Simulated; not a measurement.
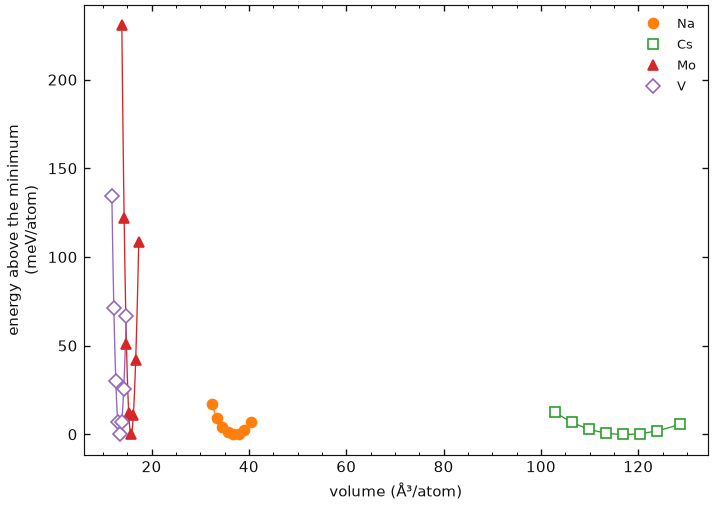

The picture above shows the energy above the minimum against volume, with one curve for each element, for Cs, Mo, Na and V (all in space group Im-3m (No. 229)).

How it was computed, with an electronic-structure code: third-order Birch-Murnaghan fit to density functional energies at scaled volumes of the given relaxed cell, shape and atoms relaxed at each volume (as far as symmetry leaves them free); energies count from the fitted minimum; plane waves with PAW datasets, Γ-centred k mesh. Level: PBE, no spin polarisation.

```
       setting     value
   wave cutoff    420 eV
   occupations  Gaussian
smearing width    0.1 eV
```

Settings that differ: Na: k mesh 14×14×14; Cs: k mesh 10×10×10; Mo: k mesh 18×18×18; V: k mesh 20×20×20.

Q: Order the curves by fitted equilibrium volume, smallest first.

A: V 13.5, Mo 15.8, Na 36.9, Cs 117.2 Å³/atom.

Q: Order the curves by fitted bulk modulus, smallest first.

A: Cs 2, Na 8, V 183, Mo 260 GPa.

The computed values:

Na:
```
volume (Å³/atom)  energy above the minimum (meV/atom)
          32.362                                 17.0
          33.466                                  9.3
          34.569                                  4.1
          35.672                                  1.1
          36.775                                  0.0
          37.879                                  0.5
          38.982                                  2.5
          40.453                                  7.0
```

Cs:
```
volume (Å³/atom)  energy above the minimum (meV/atom)
           102.8                                 12.8
           106.3                                  7.0
           109.8                                  3.1
           113.3                                  0.8
           116.8                                  0.0
           120.3                                  0.5
           123.8                                  2.1
           128.5                                  5.7
```

Mo:
```
volume (Å³/atom)  energy above the minimum (meV/atom)
          13.890                                230.7
          14.363                                122.1
          14.837                                 51.1
          15.310                                 12.0
          15.784                                  0.0
          16.257                                 11.1
          16.731                                 41.8
          17.362                                108.3
```

V:
```
volume (Å³/atom)  energy above the minimum (meV/atom)
          11.847                                134.2
          12.251                                 71.5
          12.655                                 30.1
          13.059                                  7.0
          13.463                                  0.0
          13.866                                  6.8
          14.270                                 25.6
          14.809                                 66.6
```

Wall times, where recorded: PBE single point (28 runs), 1.5 to 4.3 s each; PBE cell relaxation (4 runs), 8.8 to 14 s each. They ran on one thread of Arm Neoverse V1. Launch command: `dft run input.yaml --threads 1 --pin off --max-ram 2560MiB --backend cpu --events-out ev --progress --plain --runs-dir out`. The times give a sense of scale, and aren't a controlled comparison. The hosts were shared, so the times are rough. The program was a development build.
